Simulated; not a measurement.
A structure file:

```xyz
4
Lattice="3.0919 0.0000 0.0000 -1.5460 2.6777 0.0000 0.0000 0.0000 5.0743" Properties=species:S:1:pos:R:3 pbc="T T T"
Si    1.5460    0.8926    2.5393
Si    0.0000    1.7851    0.0021
C     1.5460    0.8926    0.6322
C     0.0000    1.7851    3.1693
```

### Before looking at a picture, describe the arrangement of atoms.

It has the composition SiC. The structure has P6_3mc (No. 186) symmetry and a primitive hexagonal lattice. The arrangement is known as wurtzite. One cell contains 2 Si, 2 C, 4 atoms in all. The coordination shell of Si holds four C in a tetrahedral arrangement at 1.89 to 1.91 Å. C is linked to four Si in a tetrahedral arrangement at 1.89 to 1.91 Å. The bonds build a three-dimensional framework.

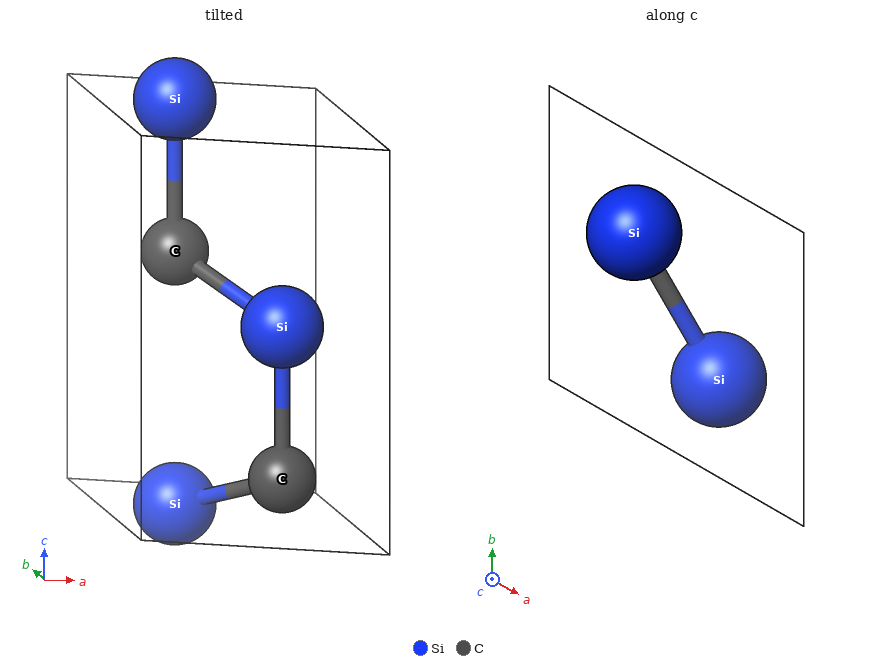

A ball-and-stick rendering, viewed slightly off an axis and along the c axis. The wireframe shows the conventional unit cell. Colours: silicon blue, carbon dark grey.

Its origin is a structure listed in the Materials Project. Earlier steps of the study, as a rule a relaxation of our own, may have changed the cell and positions, so they can lie some per cent off the listed ones. It was run through an electronic-structure code as a DFT input.

Cost: a run of the PBE single point behind this (48 atoms in its input) needed 2.6 s of wall time on 4 threads of AMD EPYC 9R14 (Zen 4), with a peak memory of 1 GiB. Command: `dft run input.yaml --threads 4 --pin off --max-ram 6144MiB --backend cpu --events-out ev --progress --plain --runs-dir out`. The host was shared with other jobs. The program was a development build.
